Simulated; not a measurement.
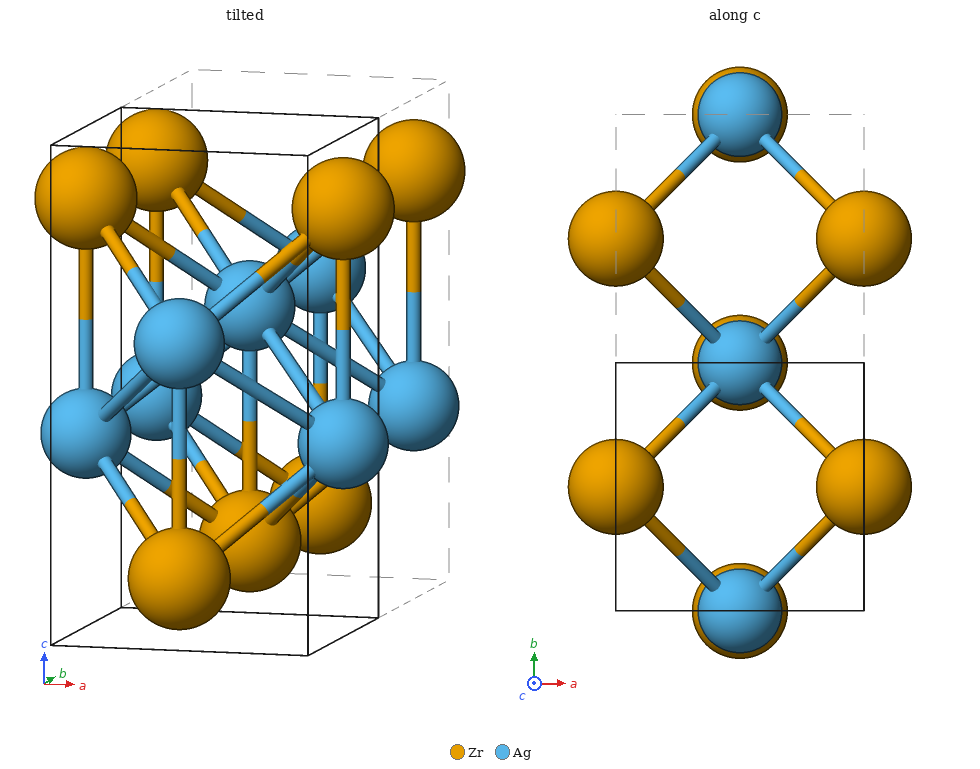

An orthographic ball-and-stick view of the structure, slightly off an axis and along the c axis. The solid frame is a single conventional unit cell within a 1×2×1 block. Cell: a = 3.483 Å, b = 3.483 Å, c = 6.601 Å, α = 90.00°, β = 90.00°, γ = 90.00°.

State composition, symmetry and coordination.

- The solid is ZrAg.
- Space group P4/nmm (No. 129), lattice primitive tetragonal.
- It has 4 atoms to the cell (2 Zr, 2 Ag).
- Around each Zr lie five Ag and four Zr (about 2.9 to 3.1 Å to Ag, 3.1 Å to Zr). Ag is coordinated by five Zr and four Ag (about 2.9 to 3.1 Å to Zr, 2.9 Å to Ag). Some metal-metal contacts may not be counted.
- The bonds build a three-dimensional framework.

The structure was taken from a structure listed in the Materials Project. Earlier steps of the study may have refined or changed the cell and positions. It went into a calculation with the program.

At this level of theory the cell isn't at rest (stretched, at -7 GPa), so its distances can differ from those at equilibrium, the more so the softer the solid.

The run behind this (4 atoms in its input) needed 3.1 min of wall time on one thread of Arm Neoverse V2. The command was `dft run input.yaml --threads 1 --pin off --max-ram 4096MiB --backend cpu --events-out ev --progress --plain --runs-dir out`. The host was shared, so the time is rough. The program was a development build.
